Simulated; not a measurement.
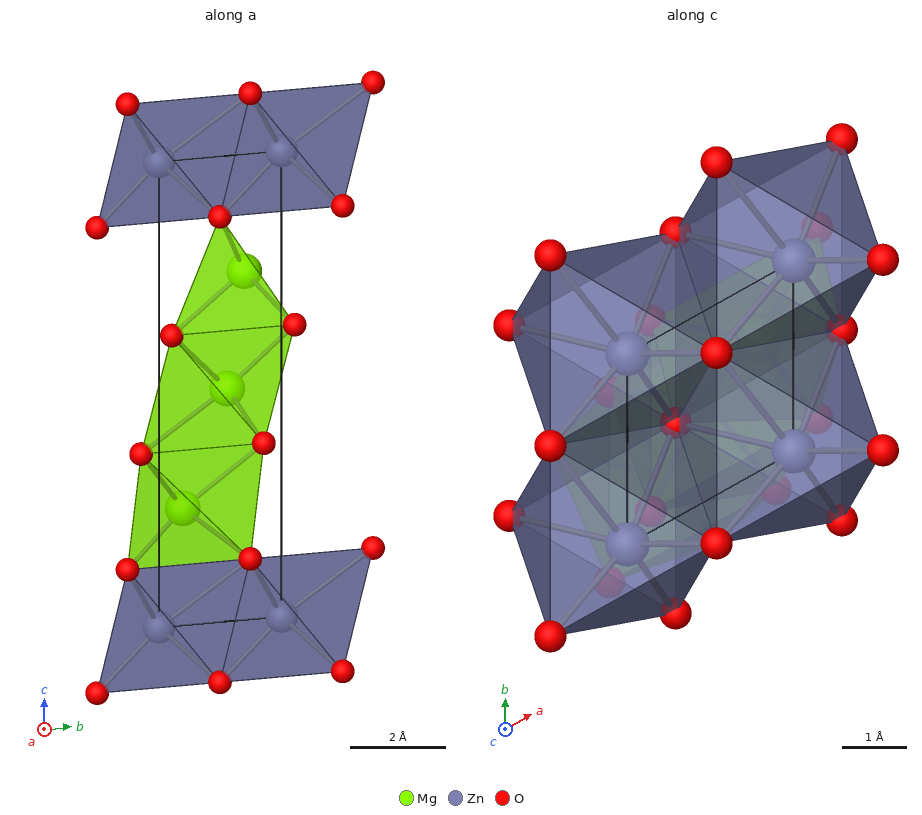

This polyhedral model is shown along the a axis and along the c axis. The frame is the unit cell; atoms at its boundary are shown with their periodic copies. Some atoms of the next cells are drawn as well.

Mg3ZnO4, a = 3.02 Å, b = 3.02 Å, c = 10.01 Å, α = 81.31°, β = 81.31°, γ = 60.00°.

Level of theory and settings: DFT PBE, scalar-relativistic, plane waves, PAW, wavefunction cutoff 420 eV, k-points about 0.20 Å⁻¹ apart, Gaussian smearing of 0.05 eV, no spin polarisation.

Predict the gap.

Answer. An insulator at this level, with a gap of 3.10 eV on the k-mesh (the true edges may lie between mesh points, so the gap can be somewhat smaller).

State the hydrostatic pressure.

Answer. The computed pressure is 8.5 GPa (compressed: it would expand). The stress isn't hydrostatic: its largest component is 11.9 GPa in size.

Starting structure: a structure listed in the Materials Project. The cell was then strained or its atoms displaced on purpose. A calculation with the program used it as input.

At this level of theory the cell isn't at rest (compressed, at 8 GPa and force components up to 2.6 eV/Å), so its distances can differ from those at equilibrium, the more so the softer the solid.

Time and hardware: the PBE single point behind this (8 atoms in its input) took 92 s of wall time on 2 threads of Intel Xeon 6975P-C (Granite Rapids), with a peak memory of 1.9 GiB. Launch command: `dft run input.yaml --threads 2 --pin off --max-ram 5120MiB --backend cpu --events-out ev --progress --plain --runs-dir out`. The host was shared, and the program was a development build.
